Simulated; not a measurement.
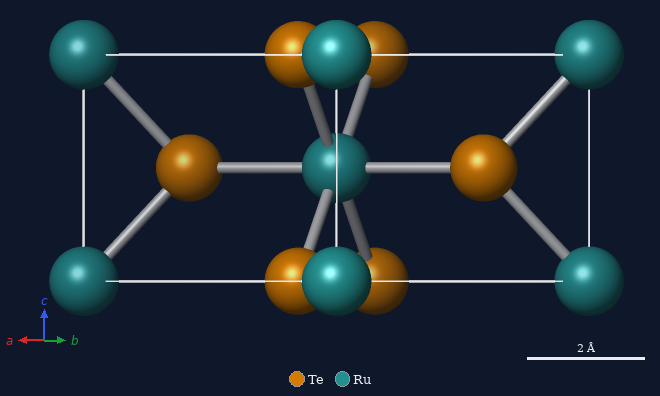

The crystal in a ball-and-stick representation, seen along [110]. The conventional unit cell is outlined; an atom on or near a face, edge or corner is repeated at each equivalent position.

Lattice parameters: a = 5.649 Å, b = 6.823 Å, c = 3.903 Å, α = 90.00°, β = 90.00°, γ = 90.00°.

Bonding distances used: Ru–Te up to 3.38 Å, Te–Te up to 3.20 Å (cut-off distances).

The composition is Te$_{2}$Ru.

What lies around Ru?

Answer. Each Ru has six Te in an octahedral arrangement at about 2.7 to 2.8 Å.

How far does the bonding extend?

Answer. The bonds build a three-dimensional framework.

The cell started as a structure listed in the Materials Project. The cell was then strained or its atoms displaced on purpose. The program was used for an electronic-structure calculation on it.

At this level of theory the run's own cell isn't at rest (stretched, at -9 GPa), so its distances can differ from those at equilibrium, the more so the softer the solid.

Run time: the HSE06 single point behind this (6 atoms in its input) took 2.5 min of wall time on 4 threads of Arm Neoverse V1, with a peak memory of 2.8 GiB. The host was shared, so the time is rough. The program was a development build.
